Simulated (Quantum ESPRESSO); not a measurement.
**Run report: Re, band-structure run**

Re (P-1, 2 atoms in the cell), computed with Kohn-Sham DFT of a periodic cell, PBEsol with rVV10, GBRV 1.5 PBEsol, no spin polarisation (Quantum ESPRESSO 7.5).

The structure derives from an entry of the Crystallography Open Database.

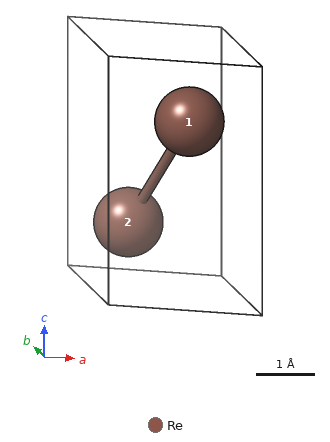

Figure 1. The structure (ball-and-stick view of the cell of the calculation, seen slightly off an axis; atoms are numbered from 1 in the order of the input). Near neighbours in the crystal (not all of them lie inside the picture): Re has 12 Re at 2.58 to 2.88 Å.

### Summary

```json
{"quantity": "outcome", "value": "converged"}
{"quantity": "space group (tolerance 0.01 Å)", "value": "P-1 (2)"}
{"quantity": "electrons treated", "value": "31"}
{"quantity": "free energy", "value": "−5152.4378 eV"}
{"quantity": "Fermi energy of the self-consistent step", "value": "24.897 eV"}
{"quantity": "gap on the k-point mesh", "value": "none (metallic)"}
{"quantity": "pressure", "value": "148.51 GPa"}
{"quantity": "largest force (length of the vector)", "value": "1.458 eV/Å"}
{"quantity": "hardware", "value": "1 thread of Intel Xeon @ 2.60GHz (Ice Lake), 24 GiB of memory available, shared host"}
{"quantity": "wall time", "value": "5.6 min"}
{"quantity": "peak memory", "value": "0.64 GiB"}
```

### Notes

Settings noted for this run: tot_charge set to -1.0; kshift set to [1, 1, 1]. Further notes kept with the run: rVV10 parameter b fitted to another functional. Notes on the run: negative rho. Points of doubt noted for this run: rvv10 parameter b fitted to another functional. Spin–orbit coupling is left out, which matters for Re. The cell is under a pressure of 149 GPa at this level, so it is not at its volume of zero pressure.

### Input file
```
&CONTROL
  calculation = 'scf'
  prefix = 'pwscf'
  outdir = './tmp'
  pseudo_dir = './pseudo'
  tprnfor = .true.
  tstress = .true.
  disk_io = 'low'
/
&SYSTEM
  ibrav = 0
  nat = 2
  ntyp = 1
  ecutwfc = 45
  ecutrho = 360
  nbnd = 23
  input_dft = 'sla+pw+psx+psc+vv10'
  occupations = 'smearing'
  smearing = 'fd'
  degauss = 0.00734986
  tot_charge = -1
/
&ELECTRONS
  conv_thr = 4d-10
  electron_maxstep = 120
  mixing_beta = 0.5
/
ATOMIC_SPECIES
Re   186.2070 re_pbesol_v1.2.uspp.F.UPF
CELL_PARAMETERS angstrom
   2.7608000000    0.0000000000    0.0000000000
  -1.3804000000    2.3909229348    0.0000000000
   0.0000000000    0.0000000000    4.4582000000
ATOMIC_POSITIONS crystal
Re     0.6014680000    0.2857870000    0.7172720000
Re     0.3102910000    0.6813800000    0.2377590000
K_POINTS automatic
11 11 6 1 1 1
```

### File bands.in
```
&CONTROL
  calculation = 'bands'
  prefix = 'pwscf'
  outdir = './tmp'
  pseudo_dir = './pseudo'
  disk_io = 'low'
  verbosity = 'high'
/
&SYSTEM
  ibrav = 0
  nat = 2
  ntyp = 1
  ecutwfc = 45
  ecutrho = 360
  nbnd = 23
  input_dft = 'sla+pw+psx+psc+vv10'
  occupations = 'smearing'
  smearing = 'fd'
  degauss = 0.00734986
  tot_charge = -1
/
&ELECTRONS
  conv_thr = 1d-08
  electron_maxstep = 120
  mixing_beta = 0.5
  diago_full_acc = .true.
/
ATOMIC_SPECIES
Re   186.2070 re_pbesol_v1.2.uspp.F.UPF
CELL_PARAMETERS angstrom
   2.7608000000    0.0000000000    0.0000000000
  -1.3804000000    2.3909229348    0.0000000000
   0.0000000000    0.0000000000    4.4582000000
ATOMIC_POSITIONS crystal
Re     0.6014680000    0.2857870000    0.7172720000
Re     0.3102910000    0.6813800000    0.2377590000
K_POINTS crystal
60
 0.0000000000  0.0000000000  0.0000000000 1
 0.0714285714  0.0000000000  0.0000000000 1
 0.1428571429  0.0000000000  0.0000000000 1
 0.2142857143  0.0000000000  0.0000000000 1
 0.2857142857  0.0000000000  0.0000000000 1
 0.3571428571  0.0000000000  0.0000000000 1
 0.4285714286  0.0000000000  0.0000000000 1
 0.5000000000  0.0000000000  0.0000000000 1
 0.4583333333  0.0833333333  0.0000000000 1
 0.4166666667  0.1666666667  0.0000000000 1
 0.3750000000  0.2500000000  0.0000000000 1
 0.3333333333  0.3333333333  0.0000000000 1
 0.2962962963  0.2962962963  0.0000000000 1
 0.2592592593  0.2592592593  0.0000000000 1
 0.2222222222  0.2222222222  0.0000000000 1
 0.1851851852  0.1851851852  0.0000000000 1
 0.1481481481  0.1481481481  0.0000000000 1
 0.1111111111  0.1111111111  0.0000000000 1
 0.0740740741  0.0740740741  0.0000000000 1
 0.0370370370  0.0370370370  0.0000000000 1
 0.0000000000  0.0000000000  0.0000000000 1
 0.0000000000  0.0000000000  0.1250000000 1
 0.0000000000  0.0000000000  0.2500000000 1
 0.0000000000  0.0000000000  0.3750000000 1
 0.0000000000  0.0000000000  0.5000000000 1
 0.0625000000  0.0000000000  0.5000000000 1
 0.1250000000  0.0000000000  0.5000000000 1
 0.1875000000  0.0000000000  0.5000000000 1
 0.2500000000  0.0000000000  0.5000000000 1
 0.3125000000  0.0000000000  0.5000000000 1
 0.3750000000  0.0000000000  0.5000000000 1
 0.4375000000  0.0000000000  0.5000000000 1
 0.5000000000  0.0000000000  0.5000000000 1
 0.4666666667  0.0666666667  0.5000000000 1
 0.4333333333  0.1333333333  0.5000000000 1
 0.4000000000  0.2000000000  0.5000000000 1
 0.3666666667  0.2666666667  0.5000000000 1
 0.3333333333  0.3333333333  0.5000000000 1
 0.3030303030  0.3030303030  0.5000000000 1
 0.2727272727  0.2727272727  0.5000000000 1
 0.2424242424  0.2424242424  0.5000000000 1
 0.2121212121  0.2121212121  0.5000000000 1
 0.1818181818  0.1818181818  0.5000000000 1
 0.1515151515  0.1515151515  0.5000000000 1
 0.1212121212  0.1212121212  0.5000000000 1
 0.0909090909  0.0909090909  0.5000000000 1
 0.0606060606  0.0606060606  0.5000000000 1
 0.0303030303  0.0303030303  0.5000000000 1
 0.0000000000  0.0000000000  0.5000000000 1
 0.5000000000  0.0000000000  0.5000000000 1
 0.5000000000  0.0000000000  0.4000000000 1
 0.5000000000  0.0000000000  0.3000000000 1
 0.5000000000  0.0000000000  0.2000000000 1
 0.5000000000  0.0000000000  0.1000000000 1
 0.5000000000  0.0000000000  0.0000000000 1
 0.3333333333  0.3333333333  0.0000000000 1
 0.3333333333  0.3333333333  0.1250000000 1
 0.3333333333  0.3333333333  0.2500000000 1
 0.3333333333  0.3333333333  0.3750000000 1
 0.3333333333  0.3333333333  0.5000000000 1
```

Launched with:
```bash
OMP_NUM_THREADS=1 pw.x -in pw.in > pw.out
OMP_NUM_THREADS=1 pw.x -in bands.in > bands.out
```

### Log
```
This program is part of the open-source Quantum ESPRESSO suite
     for quantum simulation of materials; please cite
         "P. Giannozzi et al., J. Phys.:Condens. Matter 21 395502 (2009);
         "P. Giannozzi et al., J. Phys.:Condens. Matter 29 465901 (2017);
         "P. Giannozzi et al., J. Chem. Phys. 152 154105 (2020);
          URL
     in publications or presentations arising from this work. More details at

     IMPORTANT: XC functional enforced from input :
     Exchange-correlation= SLA+PW+PSX+PSC+VV10
                           (   1   4  10   8  26   0   0)
     Any further DFT definition will be discarded
     Please, verify this is what you really want

     G-vector sticks info
     --------------------
     sticks:   dense  smooth     PW     G-vecs:    dense   smooth      PW
     Sum         673     349    121                22959     8075    1725

     Using Slab Decomposition

     bravais-lattice index     =            0
     lattice parameter (alat)  =       5.2172  a.u.
     unit-cell volume          =     198.5897 (a.u.)^3
     number of atoms/cell      =            2
     number of atomic types    =            1
     number of electrons       =        31.00
     number of Kohn-Sham states=           23
     kinetic-energy cutoff     =      45.0000  Ry
     charge density cutoff     =     360.0000  Ry
     scf convergence threshold =      4.0E-10
     mixing beta               =       0.5000
     number of iterations used =            8  plain     mixing
     Exchange-correlation= SLA+PW+PSX+PSC+VV10
                           (   1   4  10   8  26   0   0)

     celldm(1)=   5.217156  celldm(2)=   0.000000  celldm(3)=   0.000000
     celldm(4)=   0.000000  celldm(5)=   0.000000  celldm(6)=   0.000000

     crystal axes: (cart. coord. in units of alat)
               a(1) = (   1.000000   0.000000   0.000000 )
               a(2) = (  -0.500000   0.866025   0.000000 )
               a(3) = (   0.000000   0.000000   1.614822 )

     reciprocal axes: (cart. coord. in units 2 pi/alat)
               b(1) = (  1.000000  0.577350 -0.000000 )
               b(2) = (  0.000000  1.154701  0.000000 )
               b(3) = (  0.000000 -0.000000  0.619263 )

     PseudoPot. # 1 for Re read from file:
     re_pbesol_v1.2.uspp.F.UPF
     Pseudo is Ultrasoft + core correction, Zval = 15.0
     Generated by new atomic code, or converted to UPF format
     Using radial grid of  981 points,  8 beta functions with:
                l(1) =   0
                l(2) =   0
                l(3) =   1
                l(4) =   1
                l(5) =   2
                l(6) =   2
                l(7) =   3
                l(8) =   3
     Q(r) pseudized with  8 coefficients,  rinner =    1.150   1.150   1.150
                                                       1.150   1.150   1.150
                                                       1.150

     atomic species   valence    mass     pseudopotential
     Re               15.00   186.20700     Re( 1.00)

     No symmetry found

   Cartesian axes

     site n.     atom                  positions (alat units)
         1        Re     tau(   1) = (   0.4585745   0.2474988   1.1582665  )
         2        Re     tau(   2) = (  -0.0303990   0.5900924   0.3839384  )

     number of k points=  1089  Fermi-Dirac smearing, width (Ry)=  0.0073

     Number of k-points >= 100: set verbosity='high' to print them.

     Dense  grid:    22959 G-vectors     FFT dimensions: (  32,  32,  54)

     Smooth grid:     8075 G-vectors     FFT dimensions: (  24,  24,  36)

     Initial potential from superposition of free atoms

     starting charge      28.9999, renormalised to      31.0000

     negative rho (up, down):  2.877E-01 0.000E+00

Carrying out rVV10 run using the following parameters:
Nqs =      20    Nr_points =    1024   r_max =   100.000
b_value =  6.30000    beta =  0.00901
     q_mesh =  0.00010000  0.00030000  0.00058939  0.00100810
               0.00161396  0.00249058  0.00375900  0.00559430
               0.00824984  0.01209221  0.01765183  0.02569619
               0.03733578  0.05417739  0.07854596  0.11380545
               0.16482331  0.23864234  0.34545298  0.50000000

Gradients computed in Reciprocal space

     Starting wfcs are   26 randomized atomic wfcs

     Self-consistent Calculation

     iteration #  1     ecut=    45.00 Ry     beta= 0.50
     Davidson diagonalization with overlap
     ethr =  1.00E-02,  avg # of iterations =  3.7

     negative rho (up, down):  2.873E-01 0.000E+00

     total energy              =    -378.56313299 Ry
     estimated scf accuracy    <       0.86125417 Ry

     iteration #  2     ecut=    45.00 Ry     beta= 0.50
     Davidson diagonalization with overlap
     ethr =  2.78E-03,  avg # of iterations =  2.0

     negative rho (up, down):  2.826E-01 0.000E+00

     total energy              =    -378.69184998 Ry
     estimated scf accuracy    <       0.01433935 Ry

     iteration #  3     ecut=    45.00 Ry     beta= 0.50
     Davidson diagonalization with overlap
     ethr =  4.63E-05,  avg # of iterations =  4.1

     negative rho (up, down):  2.810E-01 0.000E+00

     total energy              =    -378.69686472 Ry
     estimated scf accuracy    <       0.00182103 Ry

     iteration #  4     ecut=    45.00 Ry     beta= 0.50
     Davidson diagonalization with overlap
     ethr =  5.87E-06,  avg # of iterations =  3.3

     negative rho (up, down):  2.784E-01 0.000E+00

     total energy              =    -378.69716694 Ry
     estimated scf accuracy    <       0.00013879 Ry

     iteration #  5     ecut=    45.00 Ry     beta= 0.50
     Davidson diagonalization with overlap
     ethr =  4.48E-07,  avg # of iterations =  2.3

     negative rho (up, down):  2.779E-01 0.000E+00

     total energy              =    -378.69718791 Ry
     estimated scf accuracy    <       0.00002554 Ry

     iteration #  6     ecut=    45.00 Ry     beta= 0.50
     Davidson diagonalization with overlap
     ethr =  8.24E-08,  avg # of iterations =  2.0

     negative rho (up, down):  2.779E-01 0.000E+00

     total energy              =    -378.69719129 Ry
     estimated scf accuracy    <       0.00002955 Ry

     iteration #  7     ecut=    45.00 Ry     beta= 0.50
     Davidson diagonalization with overlap
     ethr =  8.24E-08,  avg # of iterations =  1.0

     negative rho (up, down):  2.778E-01 0.000E+00

     total energy              =    -378.69719371 Ry
     estimated scf accuracy    <       0.00000092 Ry

     iteration #  8     ecut=    45.00 Ry     beta= 0.50
     Davidson diagonalization with overlap
     ethr =  2.95E-09,  avg # of iterations =  2.0

     negative rho (up, down):  2.778E-01 0.000E+00

     total energy              =    -378.69719398 Ry
     estimated scf accuracy    <       0.00000004 Ry

     iteration #  9     ecut=    45.00 Ry     beta= 0.50
     Davidson diagonalization with overlap
     ethr =  1.33E-10,  avg # of iterations =  2.3

     negative rho (up, down):  2.778E-01 0.000E+00

     total energy              =    -378.69719399 Ry
     estimated scf accuracy    <          9.1E-10 Ry

     iteration # 10     ecut=    45.00 Ry     beta= 0.50
     Davidson diagonalization with overlap
     ethr =  2.93E-12,  avg # of iterations =  3.7

     negative rho (up, down):  2.778E-01 0.000E+00

     End of self-consistent calculation

     Number of k-points >= 100: set verbosity='high' to print the bands.

     the Fermi energy is    24.8970 ev

!    total energy              =    -378.69719399 Ry
     estimated scf accuracy    <          4.9E-11 Ry
     smearing contrib. (-TS)   =      -0.00335372 Ry
     internal energy E=F+TS    =    -378.69384026 Ry

     The total energy is F=E-TS. E is the sum of the following terms:
     one-electron contribution =     -30.78845064 Ry
     hartree contribution      =      37.68597549 Ry
     xc contribution           =    -105.37601817 Ry
     ewald contribution        =    -280.21534694 Ry

     convergence has been achieved in  10 iterations

     negative rho (up, down):  2.778E-01 0.000E+00

     Forces acting on atoms (cartesian axes, Ry/au):

     atom    1 type  1   force =     0.01019771    0.04482172    0.03323728
     atom    2 type  1   force =    -0.01019771   -0.04482172   -0.03323728

     Total force =     0.080221     Total SCF correction =     0.000015

     Computing stress (Cartesian axis) and pressure

     negative rho (up, down):  2.778E-01 0.000E+00
          total   stress  (Ry/bohr**3)                   (kbar)     P=     1485.14
   0.01006532  -0.00004986   0.00004553         1480.66       -7.33        6.70
  -0.00004986   0.01043857   0.00024657           -7.33     1535.57       36.27
   0.00004553   0.00024657   0.00978337            6.70       36.27     1439.18

=------------------------------------------------------------------------------=
   JOB DONE.
=------------------------------------------------------------------------------=
```

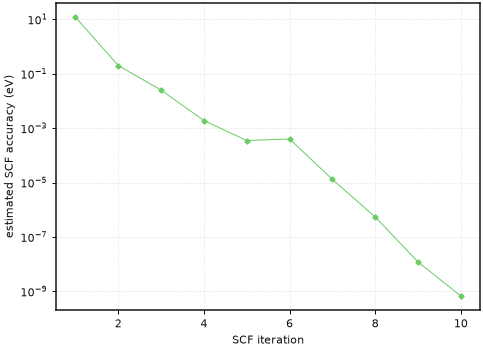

Figure 2. Convergence of the self-consistent field: estimated SCF accuracy against the iteration. The field takes 10 iterations in all.

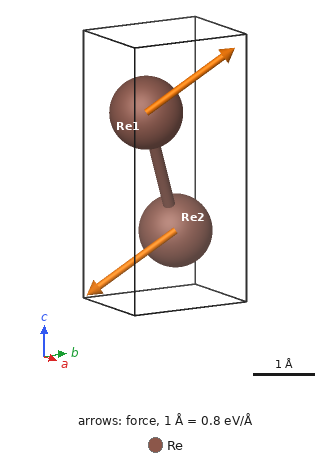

Figure 3. Forces on the atoms as orange arrows (ball-and-stick view of the cell of the calculation, seen slightly off an axis; atoms are numbered from 1 in the order of the input). The largest act on Re1, Re2 (1.46 eV/Å). The geometry is not a stationary point of this energy.
